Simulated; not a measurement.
# What a change does: single-point calculation on CdTe

System: CdTe (16 atoms in the cell).
Method of run 1: DFT PBE, scalar-relativistic, plane waves, PAW, no spin polarisation.

The structure derives from a Materials Project entry. Text and figures count atoms from 1; the logs count them from 0 in places.

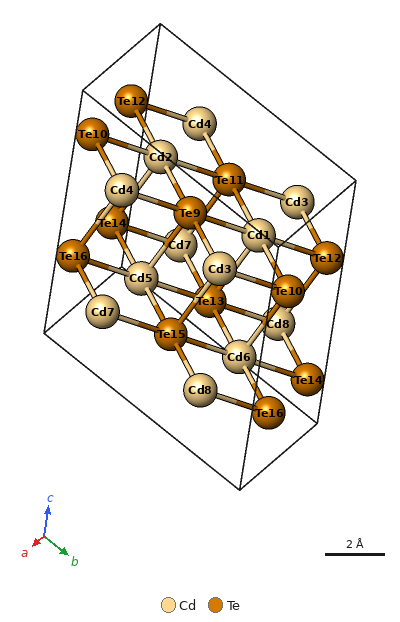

Figure 1. The structure as given in the input (ball-and-stick view of the cell of the calculation, seen slightly off an axis; atoms are numbered from 1 in the order of the input). Near neighbours in the crystal (not all of them lie inside the picture): Cd has 6 Te at 3.06 to 3.07 Å; Te has 6 Cd at 3.06 to 3.07 Å.

## The input, run 1
```yaml
crystal:
  lattice:
    - [6.1182348903, -6.1197045904, 0.0]
    - [6.1182348903, 6.1197045904, 0.0]
    - [-6.1182348903, 0.0, 6.1351537027]
  atoms:
    - { symbol: Cd, position: [0.5000511771, 0.7499488229, 0.75] }
    - { symbol: Cd, position: [0.5000511771, 0.2499488229, 0.75] }
    - { symbol: Cd, position: [5.11771e-05, 0.7499488229, 0.75] }
    - { symbol: Cd, position: [5.11771e-05, 0.2499488229, 0.75] }
    - { symbol: Cd, position: [0.4999488229, 0.2500511771, 0.25] }
    - { symbol: Cd, position: [0.4999488229, 0.7500511771, 0.25] }
    - { symbol: Cd, position: [0.9999488229, 0.2500511771, 0.25] }
    - { symbol: Cd, position: [0.9999488229, 0.7500511771, 0.25] }
    - { symbol: Te, position: [0.7500330117, 0.4999669883, 0.75] }
    - { symbol: Te, position: [0.7500330117, 0.9999669883, 0.75] }
    - { symbol: Te, position: [0.2500330117, 0.4999669883, 0.75] }
    - { symbol: Te, position: [0.2500330117, 0.9999669883, 0.75] }
    - { symbol: Te, position: [0.2499669883, 0.5000330117, 0.25] }
    - { symbol: Te, position: [0.2499669883, 3.30117e-05, 0.25] }
    - { symbol: Te, position: [0.7499669883, 0.5000330117, 0.25] }
    - { symbol: Te, position: [0.7499669883, 3.30117e-05, 0.25] }
basis:
  ecutwfc: 420
kpoints:
  mp_grid: { grid: [4, 4, 4], shift: [0.5, 0.5, 0.5] }
hamiltonian:
  xc: pbe
scf:
  occupations: { method: fermi_dirac, width: 0.05 }
output:
  forces: true
  stress: true
  eigenvalues: true
```

Command:
```bash
dft run input.yaml --threads 4 --pin off --max-ram 9216MiB --backend cpu --events-out ev --progress --plain --runs-dir out
```

Hardware: 4 threads of AMD EPYC (Zen 5), 16 GiB of memory available, shared host.

## Output, shortened to warnings, some set-up lines, iterations and results (run 1)
```
Basis set: ecut = 420 eV, 8985 PW (Γ), exchange–correlation on 120×120×120 points (8 copies of the dense FFT grid, shifted against one another)
Symmetry: 32 space group operations
k-points: 15 of 64
Initial density: superposition of atomic densities (neutral atoms: chi_scale 0, normalization atom), corrected by the library's trained network
[...]
SCF iter   1: F=—  HF=-121879.864512 eV  |F-HF|=—  |Δ(HF+E_count)|=         —  Δρ=1.34e-3  dr2=1.55e-2  ethr=1.77e-3  ⟨swp⟩=6.0  Hψ=9153  notcnv=0  defer=56
SCF iter   2: F=—  HF=-121879.863440 eV  |F-HF|=—  |Δ(HF+E_count)|=   1.07e-3  Δρ=3.16e-4  dr2=2.82e-4  ethr=5.39e-6  ⟨swp⟩=2.8  Hψ=4465  notcnv=0  defer=243
SCF iter   3: F=—  HF=-121879.863693 eV  |F-HF|=—  |Δ(HF+E_count)|=   2.53e-4  Δρ=1.64e-4  dr2=9.65e-5  ethr=9.80e-8  ⟨swp⟩=2.0  Hψ=4460  notcnv=0  defer=243
SCF iter   4: F=—  HF=-121879.863940 eV  |F-HF|=—  |Δ(HF+E_count)|=   2.47e-4  Δρ=6.62e-5  dr2=1.19e-5  ethr=3.35e-8  ⟨swp⟩=2.0  Hψ=4458  notcnv=0  defer=243
SCF iter   5: F=—  HF=-121879.863939 eV  |F-HF|=—  |Δ(HF+E_count)|=   1.39e-6  Δρ=9.19e-6  dr2=1.94e-7  ethr=4.14e-9  ⟨swp⟩=2.0  Hψ=4441  notcnv=0  defer=243
SCF iter   6: F=-121879.863939 eV  HF=-121879.863939 eV  |F-HF|=1.31e-10  |Δ(HF+E_count)|=   3.66e-7  Δρ=1.74e-6  dr2=1.01e-8  ethr=3.47e-11  ⟨swp⟩=12.2  Hψ=13509  notcnv=0
SCF 1 converged in 6 iterations: F = -121879.863939 eV  dr2 = 1.01e-8
SCF converged after 6 iterations
Free energy (F): -121879.863939 eV
Harris-Foulkes:  -121879.863939 eV  (|F-HF|=1.31e-10)
Internal energy: -121879.791170 eV  (E = F + TS)
E sigma→0 (E₀):  -121879.827554 eV
Entropy (-TS):   -0.072769 eV (-4.548 meV/atom)
Fermi energy:    9.851501 eV
--- Per-component energies (eV) ---
  E_band       = -5656.029101
  E_kinetic    = 5478.712372
  E_local      = -36901.134473  (includes V_loc(G=0)·N_el)
  E_nonlocal   = -2212.442828
  E_hartree    = 18974.964856
  E_xc         = -2404.791946
  E_vxc        = -2601.742212  (∫ρ·V_xc dr)
  E_paw        = -69969.344084  (= ΣΔE_a)
  E_vpaw       = -7369.350689  (= ΣTr[D̂ρ^β])
  E_aug_tail   = -0.001457  (compensation charges beyond the density's cutoff)
  E_ewald      = -34845.753610
  E_smearing   = -0.072769  (= −TS)
  E_closure    = 0.000000  (closes the sum)
  Σ components = -121879.863939   (vs F -121879.863939, Δ=0.00e0)
--- Forces (eV/Å), atoms counted from 1 ---
  atom   1  Cd     0.00000000     0.00021363    -0.00000000
  atom   2  Cd     0.00000000     0.00021363    -0.00000000
  atom   3  Cd     0.00000000     0.00021363    -0.00000000
  atom   4  Cd     0.00000000     0.00021363    -0.00000000
  atom   5  Cd    -0.00000000    -0.00021363     0.00000000
  atom   6  Cd    -0.00000000    -0.00021363     0.00000000
  atom   7  Cd    -0.00000000    -0.00021363     0.00000000
  atom   8  Cd    -0.00000000    -0.00021363     0.00000000
  atom   9  Te    -0.00000000     0.00013781     0.00000000
  atom  10  Te    -0.00000000     0.00013781     0.00000000
  atom  11  Te    -0.00000000     0.00013781     0.00000000
  atom  12  Te    -0.00000000     0.00013781     0.00000000
  atom  13  Te    -0.00000000    -0.00013781    -0.00000000
  atom  14  Te     0.00000000    -0.00013781    -0.00000000
  atom  15  Te     0.00000000    -0.00013781    -0.00000000
  atom  16  Te     0.00000000    -0.00013781    -0.00000000
  max |Σ_I F_I| component: 2.44e-19 eV/Å
--- Stress (GPa, compression-positive) ---
        0.360301       0.000000      -0.000000
        0.000000      -0.057790      -0.000000
       -0.000000      -0.000000      -0.208394
  P = ⅓ Tr σ = 0.0314 GPa (0.314 kbar)
```

Run 2 used a changed input.

## The two runs side by side

| quantity | run 1 | run 2 |
| --- | --- | --- |
| outcome | converged | converged |
| free energy per atom (eV) | −7617.4915 | −7617.4966 |
| energy per atom, smearing taken to zero (eV) | −7617.4892 | −7617.4902 |
| gap on the mesh (eV) | 0.00 | 0.00 |
| pressure (GPa) | 0.03 | 0.05 |
| largest force (eV/Å) | 0.000 | 0.000 |
| SCF iterations | 6 | 6 |
| irreducible k-points | 15 | 15 |
| plane waves at Γ | 8985 | 8985 |
| wall time (shared host) | 4.5 s | 4.4 s |

Which change of the input explains these differences?

The change (lines with − go, lines with + come):
```diff
-  occupations: { method: fermi_dirac, width: 0.05 }
+  occupations: { method: fermi_dirac, width: 0.0948 }
```

The energy of run 2 (smearing taken to zero) is 1.0 meV per atom lower, which measures how much it depends on this numerical setting. The free energy holds the term −TS of the smearing, so it falls as the width grows. The number of SCF iterations is the same.

## Output, shortened to warnings, some set-up lines, iterations and results (run 2)
```
Basis set: ecut = 420 eV, 8985 PW (Γ), exchange–correlation on 120×120×120 points (8 copies of the dense FFT grid, shifted against one another)
Symmetry: 32 space group operations
k-points: 15 of 64
Initial density: superposition of atomic densities (neutral atoms: chi_scale 0, normalization atom), corrected by the library's trained network
[...]
SCF iter   1: F=—  HF=-121879.947169 eV  |F-HF|=—  |Δ(HF+E_count)|=         —  Δρ=1.34e-3  dr2=1.70e-2  ethr=1.77e-3  ⟨swp⟩=5.9  Hψ=9098  notcnv=0  defer=69
SCF iter   2: F=—  HF=-121879.945487 eV  |F-HF|=—  |Δ(HF+E_count)|=   1.68e-3  Δρ=2.61e-4  dr2=2.00e-4  ethr=5.92e-6  ⟨swp⟩=2.7  Hψ=4415  notcnv=0  defer=112
SCF iter   3: F=—  HF=-121879.945667 eV  |F-HF|=—  |Δ(HF+E_count)|=   1.80e-4  Δρ=1.15e-4  dr2=6.76e-5  ethr=6.96e-8  ⟨swp⟩=2.0  Hψ=4400  notcnv=0  defer=112
SCF iter   4: F=—  HF=-121879.945942 eV  |F-HF|=—  |Δ(HF+E_count)|=   2.76e-4  Δρ=3.91e-5  dr2=8.03e-6  ethr=2.35e-8  ⟨swp⟩=2.0  Hψ=4389  notcnv=0  defer=112
SCF iter   5: F=—  HF=-121879.945940 eV  |F-HF|=—  |Δ(HF+E_count)|=   2.45e-6  Δρ=7.07e-6  dr2=1.18e-7  ethr=2.79e-9  ⟨swp⟩=2.9  Hψ=4853  notcnv=0  defer=112
SCF iter   6: F=-121879.945940 eV  HF=-121879.945940 eV  |F-HF|=8.88e-9  |Δ(HF+E_count)|=   2.93e-8  Δρ=1.77e-6  dr2=8.58e-9  ethr=3.47e-11  ⟨swp⟩=12.2  Hψ=13291  notcnv=0
SCF 1 converged in 6 iterations: F = -121879.945940 eV  dr2 = 8.58e-9
SCF converged after 6 iterations
Free energy (F): -121879.945940 eV
Harris-Foulkes:  -121879.945940 eV  (|F-HF|=8.88e-9)
Internal energy: -121879.741252 eV  (E = F + TS)
E sigma→0 (E₀):  -121879.843596 eV
Entropy (-TS):   -0.204688 eV (-12.793 meV/atom)
Fermi energy:    9.904319 eV
--- Per-component energies (eV) ---
  E_band       = -5655.849347
  E_kinetic    = 5478.793512
  E_local      = -36901.196872  (includes V_loc(G=0)·N_el)
  E_nonlocal   = -2212.584634
  E_hartree    = 18975.061173
  E_xc         = -2404.831370
  E_vxc        = -2601.793972  (∫ρ·V_xc dr)
  E_paw        = -69969.227993  (= ΣΔE_a)
  E_vpaw       = -7369.177601  (= ΣTr[D̂ρ^β])
  E_aug_tail   = -0.001457  (compensation charges beyond the density's cutoff)
  E_ewald      = -34845.753610
  E_smearing   = -0.204688  (= −TS)
  E_closure    = 0.000000  (closes the sum)
  Σ components = -121879.945940   (vs F -121879.945940, Δ=0.00e0)
--- Forces (eV/Å), atoms counted from 1 ---
  atom   1  Cd     0.00000000     0.00021211    -0.00000000
  atom   2  Cd     0.00000000     0.00021211    -0.00000000
  atom   3  Cd     0.00000000     0.00021211    -0.00000000
  atom   4  Cd     0.00000000     0.00021211    -0.00000000
  atom   5  Cd    -0.00000000    -0.00021211     0.00000000
  atom   6  Cd    -0.00000000    -0.00021211     0.00000000
  atom   7  Cd    -0.00000000    -0.00021211     0.00000000
  atom   8  Cd    -0.00000000    -0.00021211     0.00000000
  atom   9  Te     0.00000000     0.00013944     0.00000000
  atom  10  Te     0.00000000     0.00013944     0.00000000
  atom  11  Te     0.00000000     0.00013944     0.00000000
  atom  12  Te     0.00000000     0.00013944     0.00000000
  atom  13  Te     0.00000000    -0.00013944    -0.00000000
  atom  14  Te    -0.00000000    -0.00013944    -0.00000000
  atom  15  Te    -0.00000000    -0.00013944    -0.00000000
  atom  16  Te    -0.00000000    -0.00013944    -0.00000000
  max |Σ_I F_I| component: 5.42e-20 eV/Å
--- Stress (GPa, compression-positive) ---
        0.263783       0.000000      -0.000000
        0.000000       0.021519      -0.000000
       -0.000000      -0.000000      -0.129739
  P = ⅓ Tr σ = 0.0519 GPa (0.519 kbar)
```
